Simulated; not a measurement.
## GaAs: 6 runs along one coordinate

System: GaAs (Imm2, 2 atoms in the cell).
Method: DFT r2SCAN, scalar-relativistic, plane waves, PAW, no spin polarisation.

The 6 runs differ only in the geometry, by a strain of the cell at fixed fractional positions. Against run 4, the strain is εyy = −0.03 η, εyz = η and εzz = −0.03 η. The structure derives from an entry of the Crystallography Open Database.

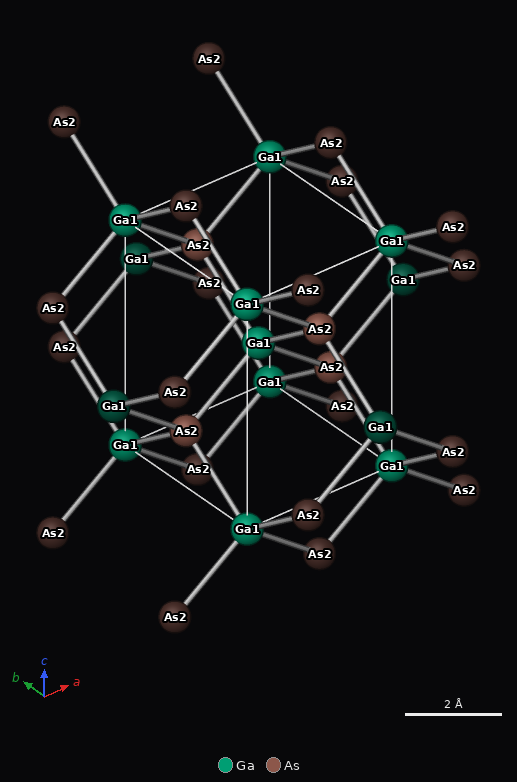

Figure 1. The structure of run 4 (ball-and-stick view of the cell 2 times as large as that of the calculation, set on its symmetry axes, seen at an oblique angle; neighbours outside the cell are drawn fainter; atoms are numbered from 1 in the order of the input). An atom can appear more than once, as a periodic image.

**Input of run 4**
```yaml
crystal:
  lattice:
    - [0.0, 2.906284485, 2.906284485]
    - [2.82685, 0.079434485, 2.82685]
    - [2.82685, 2.82685, 0.079434485]
  atoms:
    - { symbol: Ga, position: [0.0, 0.0, 0.0] }
    - { symbol: As, position: [0.75, 0.75, 0.75] }
basis:
  ecutwfc: 500
kpoints:
  mp_grid: { grid: [8, 8, 8] }
hamiltonian:
  xc: r2scan
scf:
  occupations: { method: gaussian, width: 0.05 }
output:
  forces: true
  stress: true
  eigenvalues: true
```

Command:
```bash
dft run input.yaml --threads 1 --pin off --max-ram 2560MiB --backend cpu --events-out ev --progress --plain --runs-dir out
```

Run 5 differs from it as follows:
```diff
-    - [0.0, 2.906284485, 2.906284485]
-    - [2.82685, 0.079434485, 2.82685]
-    - [2.82685, 2.82685, 0.079434485]
+    - [0.0, 2.9592879225, 2.9592879225]
+    - [2.82685, 0.1324379225, 2.82685]
+    - [2.82685, 2.82685, 0.1324379225]
```

**Results, with one run withheld**

```tsv
run	strain parameter η (%)	free energy per atom, from the lowest run given (meV)	pressure (GPa)	gap on the mesh (eV)
1	−10.3181	122.81	3.12	0.38
2	−6.5652	24.09	1.15	0.79
3	−0.9357	0.00	0.66	0.93
4	0.0000	9.98	0.86	0.87
5	1.8765	?	?	?
6	3.7530	91.48	2.49	0.50
```

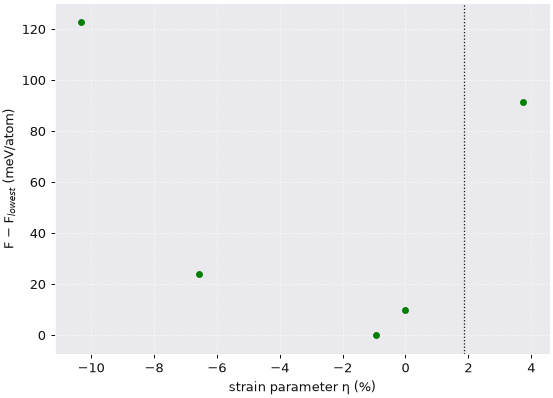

Figure 2. Free energy per atom of the runs given; the dotted line marks run 5.

Fit the runs given and predict run 5.

A cubic polynomial in the coordinate, fitted to the 5 runs given, misses them by at most 0.12 meV per atom. With x = η + 2.8132, it reads F = −8.4265 + 0.072879 x + 2.3216 x² − 0.0024025 x³ (meV per atom). At run 5 it gives 42.73 meV per atom, and the run itself gives 42.26. The fit has its minimum at η = −2.8289 %. The gap on the mesh lies between 0.38 eV (run 1) and 0.93 eV (run 3); run 5 has 0.70 eV. These are gaps of this functional on this mesh, which can miss the band edges; they aren't the measured gap.

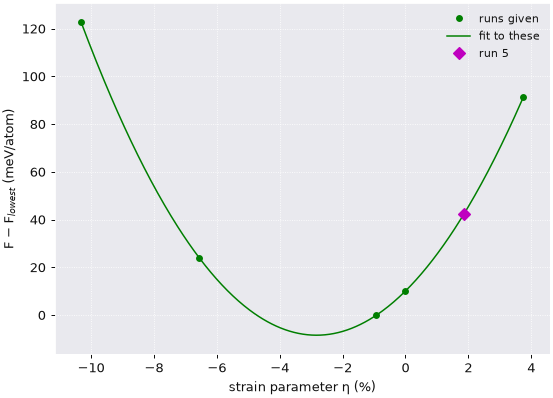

Figure 3. The fit and the withheld run.

**Output, shortened to warnings, some set-up lines, iterations and results (run 5)**
```
Basis set: ecut = 500 eV, 1151 PW (Γ), exchange–correlation on 128×120×120 points (64 copies of the dense FFT grid, shifted against one another)
Symmetry: 4 space group operations
k-points: 95 of 512 (time reversal used)
Initial density: superposition of atomic densities (neutral atoms: chi_scale 0, normalization atom), corrected by the library's trained network
[...]
SCF iter   1: F=—  HF=-8655.643692 eV  |F-HF|=—  |Δ(HF+E_count)|=         —  Δρ=8.06e-3  dr2=1.11e-2  dr2_τ=4.66e-3  ethr=1.77e-3  ⟨swp⟩=5.7  Hψ=8328  notcnv=0
SCF iter   2: F=—  HF=-8655.653660 eV  |F-HF|=—  |Δ(HF+E_count)|=   9.97e-3  Δρ=1.68e-3  dr2=1.40e-3  dr2_τ=3.78e-5  ethr=3.96e-5  ⟨swp⟩=2.0  Hψ=4180  notcnv=0
SCF iter   3: F=—  HF=-8655.653282 eV  |F-HF|=—  |Δ(HF+E_count)|=   3.77e-4  Δρ=1.54e-3  dr2=3.88e-4  dr2_τ=3.66e-6  ethr=4.98e-6  ⟨swp⟩=2.0  Hψ=2575  notcnv=0
SCF iter   4: F=—  HF=-8655.653481 eV  |F-HF|=—  |Δ(HF+E_count)|=   1.99e-4  Δρ=3.06e-4  dr2=2.85e-5  dr2_τ=5.41e-7  ethr=1.39e-6  ⟨swp⟩=2.9  Hψ=3258  notcnv=0
SCF iter   5: F=—  HF=-8655.653472 eV  |F-HF|=—  |Δ(HF+E_count)|=   9.05e-6  Δρ=4.97e-5  dr2=1.29e-6  dr2_τ=1.11e-8  ethr=1.02e-7  ⟨swp⟩=2.0  Hψ=3040  notcnv=0
SCF iter   6: F=—  HF=-8655.653472 eV  |F-HF|=—  |Δ(HF+E_count)|=   3.97e-7  Δρ=1.54e-5  dr2=1.46e-7  dr2_τ=2.50e-9  ethr=4.60e-9  ⟨swp⟩=2.0  Hψ=3040  notcnv=0
SCF iter   7: F=-8655.653472 eV  HF=-8655.653472 eV  |F-HF|=2.98e-9  |Δ(HF+E_count)|=   1.86e-8  Δρ=3.61e-6  dr2=7.50e-9  dr2_τ=4.83e-11  ethr=3.57e-10  ⟨swp⟩=4.9  Hψ=6397  …
SCF 1 converged in 7 iterations: F = -8655.653472 eV  dr2 = 7.50e-9
SCF converged after 7 iterations
Free energy (F): -8655.653472 eV
Harris-Foulkes:  -8655.653472 eV  (|F-HF|=2.98e-9)
Internal energy: -8655.653472 eV  (E = F + TS)
E sigma→0 (E₀):  -8655.653472 eV
Fermi energy:    8.496038 eV
--- Per-component energies (eV) ---
  E_band       = -330.481590
  E_kinetic    = 218.864388
  E_local      = -3924.658885  (includes V_loc(G=0)·N_el)
  E_nonlocal   = -242.989035
  E_hartree    = 1980.094243
  E_xc         = -136.778779
  E_vxc        = -144.152777  (∫ρ·V_xc dr)
  E_paw        = -3851.807355  (= ΣΔE_a)
  E_vpaw       = -205.260443  (= ΣTr[D̂ρ^β])
  E_aug_tail   = -0.000046  (compensation charges beyond the density's cutoff)
  E_vtau       = 7.527080  (kinetic-family band-sum trace: ∫τ·v_τ [+ j·A + Jᵃ·Aᵃ] dr)
  E_ewald      = -2696.267524
  E_core_change = -2.110478  (= ΣΔE_core)
  E_smearing   = -0.000000  (= −TS)
  E_closure    = -0.000000  (closes the sum)
  Σ components = -8655.653472   (vs F -8655.653472, Δ=0.00e0)
--- Forces (eV/Å), atoms counted from 1 ---
  atom   1  Ga    -0.68638075     0.00000000     0.00000000
  atom   2  As     0.68639684    -0.00000000    -0.00000000
  max |Σ_I F_I| component: 1.61e-5 eV/Å
--- Stress (GPa, compression-positive) ---
        1.196738       0.000000       0.000000
        0.000000       1.666673      -7.604323
        0.000000      -7.604323       1.666673
  P = ⅓ Tr σ = 1.5100 GPa (15.100 kbar)
```

Timing: 6 timed runs behind this (r2SCAN single point; inputs of 2 atoms) took 33 to 40 s of wall time each (median 35 s), on one thread of Intel Xeon at 2.5 GHz (Skylake/Cascade Lake). The hosts were shared with other jobs. The program was a development build.
